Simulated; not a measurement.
**MgO: density, localisation and related maps**

Input file:

```
crystal:
  lattice:
    - [3.2402621826, 0.0, 0.0]
    - [-1.6201310913, 2.806149365, 0.0]
    - [0.0, 0.0, 4.8811616653]
  atoms:
    - { symbol: Mg, position: [0.6666666667, 0.3333333333, 0.50215974] }
    - { symbol: Mg, position: [0.3333333333, 0.6666666667, 0.00215974] }
    - { symbol: O, position: [0.6666666667, 0.3333333333, 0.90244026] }
    - { symbol: O, position: [0.3333333333, 0.6666666667, 0.40244026] }
hamiltonian:
  xc: r2scan
  pseudopotentials: { kind: paw }
kpoints:
  mp_grid: { grid: [9, 9, 6] }
scf:
  occupations: { method: fermi_dirac, width: 0.05 }
output:
  forces: true
  stress: true
  eigenvalues: true
  write_density: true
  write_potential: true
  elf: true
  volumetric_format: npy
```

Run with:

```sh
dft run input.yaml --threads 2 --pin off --max-ram 5632MiB --backend cpu --events-out ev --progress --plain --runs-dir out
```

Below, planes, directions and counts refer to the conventional cell (a = 3.24 Å, b = 3.24 Å, c = 4.88 Å, α = 90.00°, β = 90.00°, γ = 120.00°).

Space group P6₃mc; a cell that goes back to a database of computed crystals (as listed there, or changed since), not necessarily the ambient phase; computed pressure about 8 GPa in this cell.

These are results of an electronic-structure code, Kohn-Sham DFT of a periodic cell, r2SCAN, built-in PAW, not measurements.

The density is the valence pseudo-density of a PAW calculation; it isn't the true density close to the nuclei.

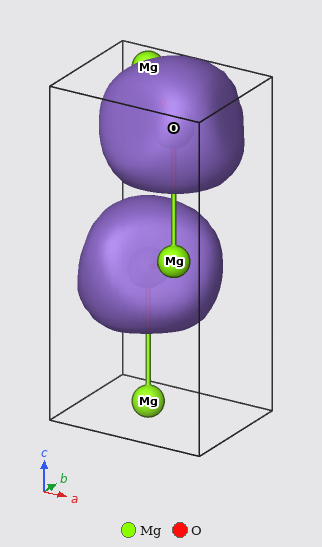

Figure 1. Isosurface of the electron localisation function at 0.6 (purple), seen slightly off an axis. Only the valence region is drawn (cores and ρ < 0.01 e/Å³ removed). Sticks mark near contacts.

### Describe the localisation domains.

At this value the surface marks out two regions wrapped around O (the valence shell of each), counted in one cell of 4 atoms. Regions shared between cells count once. Along the contacts the grid gives the following. Mg–O (1.93 Å): the ELF peaks at about 0.85 in the valence shell of O, 0.7 Å from its nucleus, and is about 0.35 at the midpoint: an ionic contact with no shared pair.

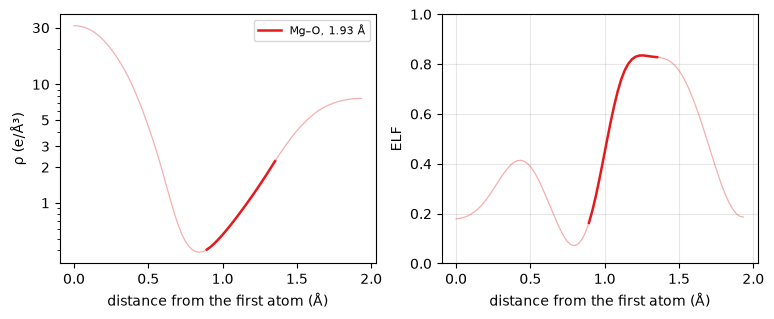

Figure 2. Valence charge density (pseudo) and ELF along straight lines between neighbouring atoms. Thin, pale parts lie inside the atomic spheres.

### What can be read from the curves?

Mg–O (1.93 Å): ρ is about 0.48 e/Å³ halfway; the ELF peaks at about 0.85 in the valence shell of O, 0.7 Å from its nucleus, and is about 0.35 at the midpoint; an ionic contact with no shared pair.

### Does the calculation give a band gap?

It is gapped, with a Kohn–Sham gap of 4.5 eV on the k-point mesh, an upper bound to the gap of this method.
